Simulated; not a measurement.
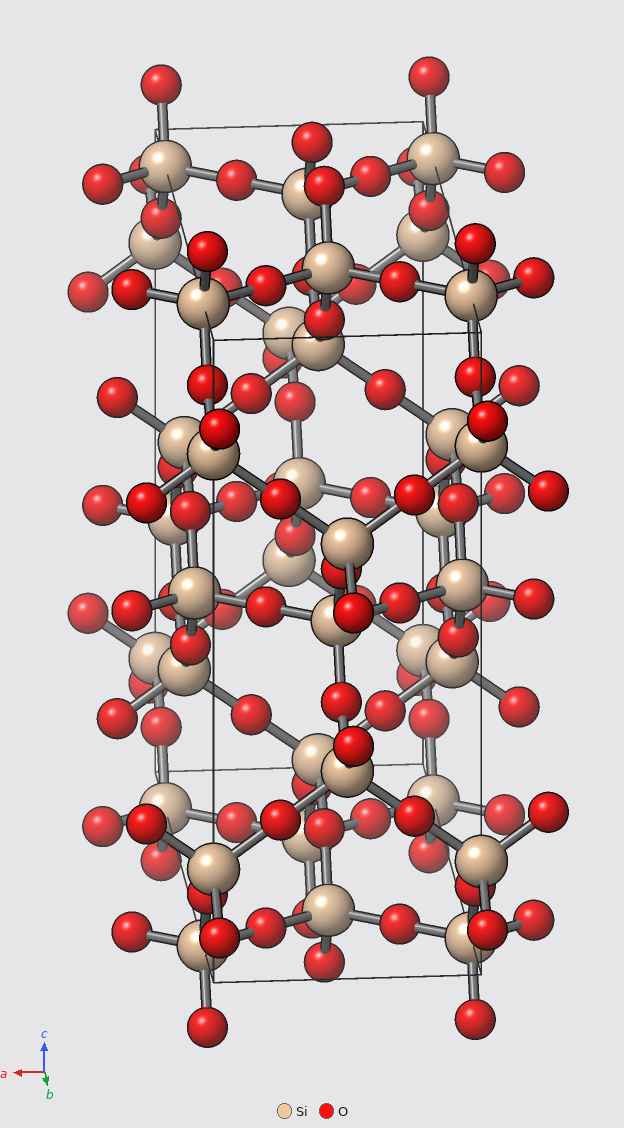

Structure drawing (ball-and-stick), viewed from a general direction. The lines enclose the conventional unit cell; boundary atoms appear with their images. A few atoms beyond the faces are included.

SiO2, space group Fmmm (No. 69), a = 5.11 Å, b = 12.35 Å, c = 12.91 Å, α = 90.00°, β = 90.00°, γ = 90.00°.

Level of theory: DFT LDA, scalar-relativistic, plane waves, PAW. Settings were a cutoff energy of 420 eV, k-points about 0.24 Å⁻¹ apart, Gaussian smearing of 0.02 eV, no spin polarisation.

**Predict the gap.**

An insulator at this level, with a gap of 5.30 eV on the k-mesh (the true edges may lie between mesh points, so the gap can be somewhat smaller).

The structure comes from a structure listed in the Materials Project. It was relaxed with DFT LDA, scalar-relativistic, plane waves, PAW under a constraint or pressure on the cell, so some stress remains.

Run time: the LDA cell relaxation behind this (12 atoms in its input) took 98 s on 2 threads of Arm Neoverse V1, with a peak memory of 0.63 GiB. The host was shared, so the time is rough. The program was a development build.
